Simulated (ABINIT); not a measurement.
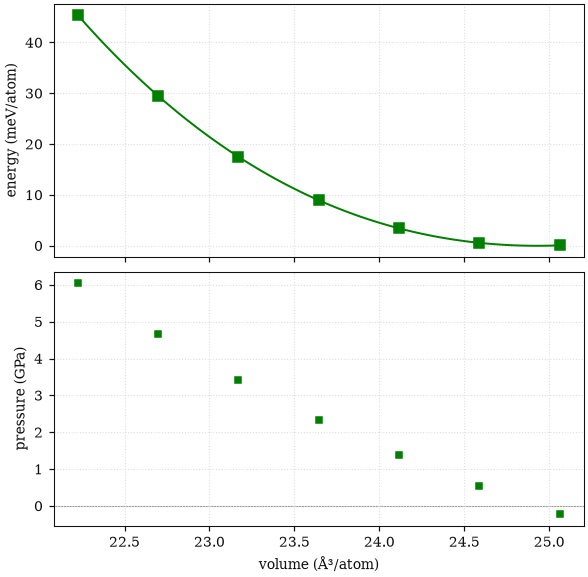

Figure. Energy and pressure against volume for AgBr, space group Fm-3m (No. 225).

A third-order Birch–Murnaghan fit gives V0 = 24.93 Å³/atom, B0 = 38.4 GPa and B′ = 5.7. The energy falls from 45.34 meV/atom at volume 22.23 Å³/atom to 0.07 meV/atom at 25.06 Å³/atom. The pressure falls from 6.04 GPa at volume 22.23 Å³/atom to −0.22 GPa at 25.06 Å³/atom, and changes sign near 24.92 Å³/atom.

Method: plane-wave DFT, no spin polarisation; energies at scaled volumes of the given cell, shape and fractions fixed, counted from the fit's minimum, third-order Birch-Murnaghan fit (ABINIT 10.8.3). Level: PBE.

- k mesh: 8×8×8
- occupations: Fermi–Dirac
- smearing width: 0.05 eV
- potentials: JTH PAW PBE v2.0
- wave cutoff: 462.6 eV
- program settings: ecut fine grid 925.187 eV

Cell as given: a = 4.059 Å, b = 4.059 Å, c = 4.059 Å, α = 60.00°, β = 60.00°, γ = 60.00°; 2 atoms.

Note: pressures at fixed basis lie under the slope of the energies.

Time and hardware: the PBE equation of state behind this (2 atoms in its input) took 85 s on one thread of Arm Neoverse V1. Command: `abinit run.abi > log 2>&1`. The host was shared, so the time is rough.
